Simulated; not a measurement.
# Na: single-point calculation

Na (Im-3m, 1 atom in the cell), computed with DFT, LDA, plane waves, PAW, no spin polarisation.

The structure derives from a Materials Project entry.

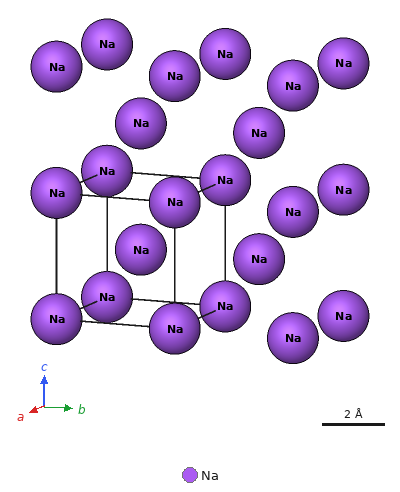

The structure as given in the input (spheres-only view of the cell 2 times as large as that of the calculation, set on its symmetry axes, repeated 1 × 2 × 2, seen slightly off an axis).

## Summary

```csv
quantity,value
outcome,converged
space group (tolerance 0.01 Å),Im-3m (229)
electrons treated,9
free energy,−1466.6017 eV
Fermi energy,1.602 eV
gap on the k-point mesh,none (metallic)
pressure,−0.80 GPa
largest force (length of the vector),under 0.001 eV/Å
hardware,"4 threads of AMD EPYC (Zen 3), 189 GiB of memory available, shared host"
wall time,0.98 s (CPU time 1.9 s)
peak memory,0.28 GiB
```

## Notes

Settings noted for this run: hamiltonian.xc set to lda (from pbe); kpoints.mp_grid.grid set to [11, 11, 11] (from [14, 14, 14]); basis.ecutwfc removed. These settings are looser than, or depart from, a standard set-up, so the numbers are not reference values for this system.

## The input
```yaml
crystal:
  lattice:
    - [-2.0982906995, 2.0982906995, 2.0982906995]
    - [2.0982906995, -2.0982906995, 2.0982906995]
    - [2.0982906995, 2.0982906995, -2.0982906995]
  atoms:
    - { symbol: Na, position: [0.0, 0.0, 0.0] }
kpoints:
  mp_grid: { grid: [11, 11, 11] }
hamiltonian:
  xc: lda
scf:
  occupations: { method: gaussian, width: 0.1 }
output:
  forces: true
  eigenvalues: true
  stress: true
```

Run as:
```bash
dft run input.yaml --threads 4 --pin off --max-ram 8192MiB --backend cpu --events-out ev --progress --plain --runs-dir out
```

## The program's output
```
Engine: dft, x86_64-unknown-linux-gnu
Pseudopotentials: kind: paw
Pseudopotential: Na, paw, valence charge 9, recommended cutoff 420 eV (normal), Na.paw
Functional definition: SPW92
  exchange = slater_x
  correlation = pw_c
Crystal: 1 atoms, lattice volume = 36.954 Å³
Basis set: ecut = 420 eV, 683 PW (Γ)
Bands: 9, of which v1, the nominal top of the filled ones, is band 5 counted from 1 (4 counted from 0)
Symmetry: 48 space group operations
Space group: Im-3m (ITA 229), of the structure as read, at distance tolerance 3.3e-5 Å
k-points: 56 of 1331
Non-local potential: Na, projectors of the file, l = 0: 3, l = 1: 2, l = 2: 1
PAW form: soft (Blöchl's): semilocal exchange-correlation on the pseudo side does not see the compensation charge
PAW frozen core: Na, regenerated for the run's functional, and the local potential with it (the file was generated under x = pbe(κ = 0.804, μ = 0.2195149727645171), c = pbe(β = 0.06672455060314922))
PAW one-centre angular grid: Na, 110 points (default); XC on 64 Gauss nodes
Initial density: superposition of atomic densities (neutral atoms: chi_scale 0, normalization atom), corrected by the library's trained network
Initial wavefunctions: pseudopotential atomic-orbital guess
Functional: x = slater, c = lda
SCF iter   1: F=—  HF=-1466.605193 eV  |F-HF|=—  |Δ(HF+E_count)|=         —  Δρ=5.18e-3  dr2=4.06e-3  ethr=1.77e-3  ⟨swp⟩=4.9  Hψ=3233  notcnv=0
preconditioner: auto → none  [insulator: Δε(μ)=0.136 eV  Ē_g=7.850 eV  σ=0.100 eV  W_gap=0.66  n_scr=12 (ndim 8)  ℏωp=6.1 eV  f_vac=0.000  D(μ)=0.35/eV (n_scr^D=0)  ε∞_Penn≈1.6]
SCF iter   2: F=—  HF=-1466.601718 eV  |F-HF|=—  |Δ(HF+E_count)|=   3.47e-3  Δρ=7.07e-4  dr2=8.84e-5  ethr=4.51e-5  ⟨swp⟩=2.0  Hψ=1185  notcnv=0
SCF iter   3: F=—  HF=-1466.601713 eV  |F-HF|=—  |Δ(HF+E_count)|=   5.53e-6  Δρ=1.16e-4  dr2=6.87e-6  ethr=9.83e-7  ⟨swp⟩=2.0  Hψ=704  notcnv=0  defer=1
iter 4 did not close the SCF: its close was put off for the readings that it lacked (scf_convergence_deferred on its scf_iter line)
SCF iter   4: F=-1466.601719 eV  HF=-1466.601719 eV  |F-HF|=3.48e-8  |Δ(HF+E_count)|=   6.50e-6  Δρ=1.44e-5  dr2=3.53e-8  ethr=7.64e-8  ⟨swp⟩=1.5  Hψ=512  notcnv=0  defer=1
iter 5 did not close the SCF: its close was put off for the readings that it lacked (scf_convergence_deferred on its scf_iter line)
SCF iter   5: F=-1466.601719 eV  HF=-1466.601719 eV  |F-HF|=2.37e-10  |Δ(HF+E_count)|=   1.20e-8  Δρ=7.73e-7  dr2=7.28e-11  ethr=3.92e-10  ⟨swp⟩=2.0  Hψ=739  notcnv=0  defer=1
SCF iter   6: F=-1466.601719 eV  HF=-1466.601719 eV  |F-HF|=3.18e-12  |Δ(HF+E_count)|=  2.26e-10  Δρ=1.19e-7  dr2=2.69e-12  ethr=1.00e-12  ⟨swp⟩=2.1  Hψ=1720  notcnv=0
SCF 1 converged in 6 iterations: F = -1466.601719 eV  dr2 = 2.69e-12
  greatest PAW one-centre occupation: 0.999 electrons in one spin orbital (limit 2), on the Na atom at site 0 (counted from 0), in its partial waves of l = 0
```

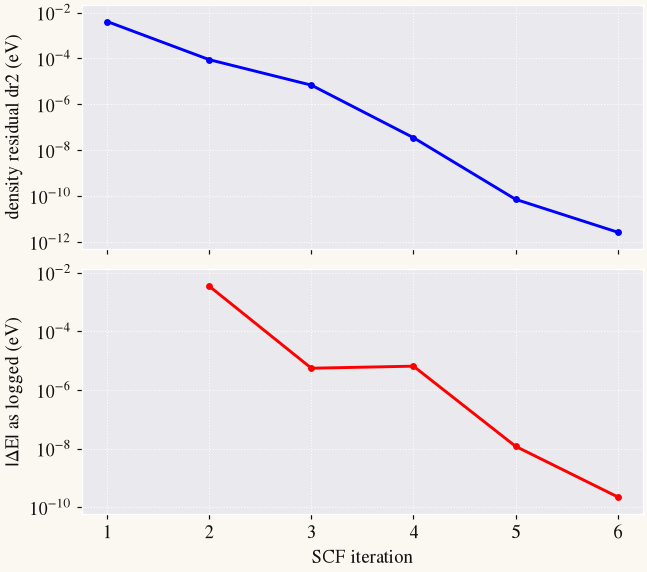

Convergence of the self-consistent field: density residual dr2 and size of the energy change against the SCF iteration. The residual falls at every step.

```
SCF converged after 6 iterations
Free energy (F): -1466.601719 eV
Harris-Foulkes:  -1466.601719 eV  (|F-HF|=3.18e-12)
Internal energy: -1466.599981 eV  (E = F + TS)
E sigma→0 (E₀):  -1466.600850 eV
Entropy (-TS):   -0.001739 eV (-1.739 meV/atom)
Fermi energy:    1.602316 eV
--- Per-component energies (eV) ---
  E_band       = -241.904059
  E_kinetic    = 119.998215
  E_local      = -1441.741330  (includes V_loc(G=0)·N_el)
  E_nonlocal   = 116.596853
  E_hartree    = 526.097437
  E_xc         = -37.280187
  E_vxc        = -48.506960  (∫ρ·V_xc dr)
  E_paw        = -244.679083  (= ΣΔE_a)
  E_vpaw       = -40.445624  (= ΣTr[D̂ρ^β])
  E_aug_tail   = -0.000014  (compensation charges beyond the density's cutoff)
  E_ewald      = -505.732760
  E_core_change = 0.140890  (= ΣΔE_core)
  E_smearing   = -0.001739  (= −TS)
  E_closure    = 0.000000  (closes the sum)
  Σ components = -1466.601719   (vs F -1466.601719, Δ=0.00e0)
--- Forces (eV/Å), atoms counted from 1 ---
  atom   1  Na     0.00000000     0.00000000     0.00000000
  max |Σ_I F_I| component: 1.08e-32 eV/Å
--- Stress (GPa, compression-positive) ---
       -0.795400      -0.000000       0.000000
       -0.000000      -0.795400       0.000000
        0.000000      -0.000000      -0.795400
  P = ⅓ Tr σ = -0.7954 GPa (-7.954 kbar)
--- Band table (eV; the first three rows and the last of 56) ---
  k-point 0: bands = ["-50.8954", "-23.3849", "-23.3849", "-23.3849", "-1.7048", "13.2444", "13.2444", "13.2444", "14.3456"]
  k-point 1: bands = ["-50.8952", "-23.3879", "-23.3859", "-23.3849", "-1.5592", "11.6033", "12.4812", "12.7075", "13.3757"]
  k-point 2: bands = ["-50.8948", "-23.3957", "-23.3886", "-23.3849", "-1.1247", "9.2525", "11.4620", "11.9256", "12.3856"]
  k-point 55: bands = ["-50.8916", "-23.4114", "-23.4110", "-23.4110", "5.0887", "6.2426", "6.5026", "6.5026", "7.3427"]
```
